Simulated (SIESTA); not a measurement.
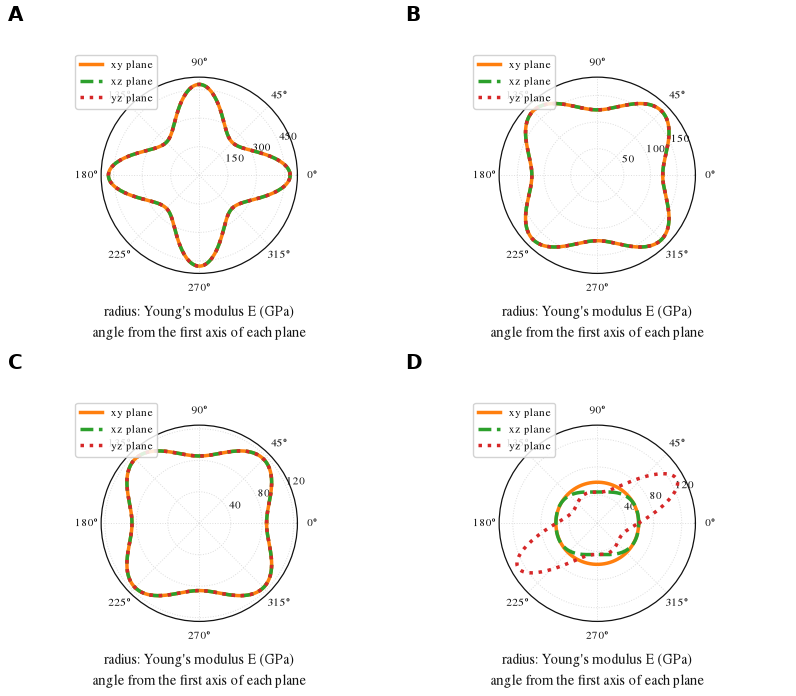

Each panel shows the Young's modulus as a function of direction in the xy, xz and yz planes for one of these solids: BeS, F-43m (No. 216), 14.1 Å³/atom; BeTe, F-43m (No. 216), 22.1 Å³/atom; Sb, R-3m (No. 166), 30.4 Å³/atom; ZrN, Fm-3m (No. 225), 12.0 Å³/atom.

Computed with SIESTA 5.4.2: DFT in numerical atomic orbitals with pseudopotentials, no spin polarisation; elastic constants in Voigt order on the axes of the given cell. Level: PBEsol.

Question: Which panel belongs to which solid?

Answer: A is ZrN (E along x, y, z: 477, 477, 477 GPa); B is BeS (E along x, y, z: 123, 123, 123 GPa); C is BeTe (E along x, y, z: 85.5, 85.5, 85.5 GPa); D is Sb (E along x, y, z: 58.8, 58.4, 44.4 GPa).

For BeS, limits of the calculation: mulliken charges of long orbitals; short basis over semicore shells.

For BeTe, limits of the calculation: mulliken charges of long orbitals; short basis over semicore shells.

For Sb, limits of the calculation: mulliken charges of long orbitals.

For ZrN, limits of the calculation: mulliken charges of long orbitals.

Wall times with 2 atoms in the input: PBEsol relaxation (11 runs), 43 to 50 s each; PBEsol elastic-constant run (4 runs), 4.6 to 13 min each. They ran on one thread of various AMD EPYC, Arm Neoverse and Intel Xeon processors. Each time covers all that its run computed. The hosts were shared with other jobs, which can slow a run.
